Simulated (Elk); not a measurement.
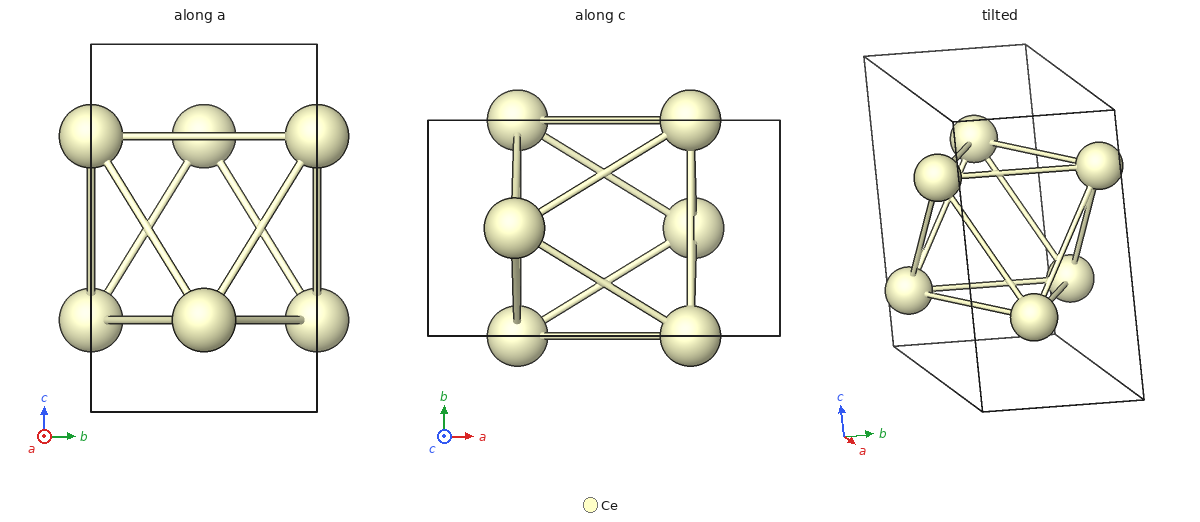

The figure gives a ball-and-stick picture of the atoms, viewed along the a axis, along the c axis and slightly off an axis. One conventional unit cell is framed, with atoms on its boundary repeated.

The lattice constants are a = 5.87 Å, b = 3.39 Å, c = 5.85 Å, α = 90.00°, β = 109.54°, γ = 90.00°.

Sticks join Ce–Ce up to 3.75 Å (cut-off distances).

Count the atoms in the cell.

Answer. 4 (cerium), counting shared atoms by their share.

Which of the Bravais lattices applies?

Answer. Base-centred monoclinic.

Name the space group.

Answer. C2/m (No. 12), with Ce on 4i.

Describe the connectivity.

Answer. The bonds build a three-dimensional framework.

The structure was taken from a structure listed in the Materials Project. The cell was then strained or its atoms displaced on purpose. Elk was used for an electronic-structure calculation on it.

Timing: the Elk run behind this (2 atoms in its input) took 3.2 min on one thread (processor not recorded). The command was `OMP_NUM_THREADS=1 elk`.
